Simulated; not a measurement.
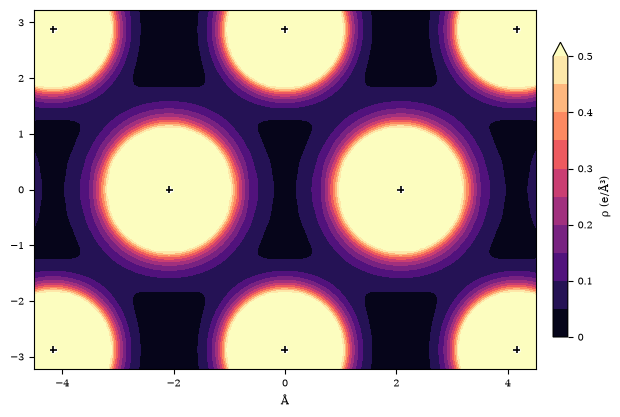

The valence charge density (pseudo) on a plane through atoms (crosses mark nuclei in the plane).

The calculation used DFT LDA, scalar-relativistic, plane waves, PAW.

Candidates:
A. RbAu, a = 4.16 Å, b = 4.16 Å, c = 3.98 Å, α = 90.00°, β = 90.00°, γ = 90.00°. Space group P4/mmm; changed on purpose from its base cell (strain +0.015 along x and y, -0.030 along z, atoms carried along); computed pressure about −2 GPa in this cell.
B. Al2Ru, a = 4.66 Å, b = 7.92 Å, c = 8.70 Å, α = 90.00°, β = 90.00°, γ = 90.00°. Space group Fddd; a structure from a database of computed crystals, not necessarily the ambient phase; computed without spin polarisation.

> Which system is this?

Candidate A: RbAu on the (101̄) plane of the conventional cell, which holds Rb and Au. Rb–Au (3.55 Å): the density is about 0.07 e/Å³ at the midpoint.

Wall times: LDA single point (2 atoms), 2.9 s on one thread of Intel Xeon 6975P-C (Granite Rapids); LDA cell relaxation (6 atoms), 58 s on 2 threads of virtual AMD Turin (Zen 5). This isn't a like-for-like benchmark. The hosts were shared, so the times are rough. The program was a development build.
